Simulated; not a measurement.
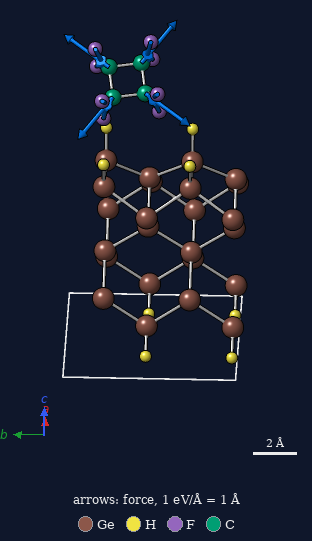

Starting geometry of a slab of composition Ge₆H₃CF₂ (cut from the Fd-3m phase) with the computed forces as blue arrows. A ball-and-stick model of the cell of the calculation, outlined in the plane, without the vacuum (origin shifted), seen from a free direction.

Case: 1 C4F8 a cell, tilted, over a top H site. The slab is the (1 0 0) face of Ge with C4F8 on it. 12 atoms are held fixed.

Computed with an electronic-structure code, DFT PBE+D3(BJ), scalar-relativistic, plane waves, PAW. Set-up: plane-wave cutoff 420 eV; k-point mesh 3 × 3 × 1; occupations gaussian; smearing width 0.1 eV; no spin polarisation; dipole correction; atoms relaxed in a fixed cell; force threshold 0.04 eV/Å; at most 100 steps.

What follows when this structure is relaxed?

It isn't relaxed: the largest force vector, on C atoms, is 2.72 eV/Å. The final displacements have little in common with the starting forces (cosine between the two patterns 0.10). The energy falls by 0.516 eV per cell of the calculation in 28 accepted moves (30 points after the start). Largest force component left free by the constraints: 2.2 eV/Å at the start, 0.033 eV/Å at the end. 2 steps only repeated the SCF at the same geometry. The forces were under the threshold at step 6 (counted from 0), but the run went on from there. The largest move is that of an F atom, 2.33 Å along the normal (−c). Largest moves by element: F 2.33 Å, C 1.73 Å, H 0.03 Å, Ge 0.01 Å. The lattice vectors keep their values. Among the contacts that change: C–C 1.527 → 1.586 Å, C–F 1.386 → 1.343 Å, Ge–Ge 2.457 → 2.453 Å. Among the angles between lasting bonds that change: F–C–F 112.4° → 110.0°, C–C–F 113.2° → 115.3°. Cost: 33 min on 8 threads of Intel(R) Xeon(R) Platinum 8259CL CPU @ 2.50GHz (Skylake/Cascade Lake), on a shared host, peak memory 9.9 GiB.

Limits of the set-up: the periodic images lie only 8.1 Å apart, so the values are limited by the cell's size.
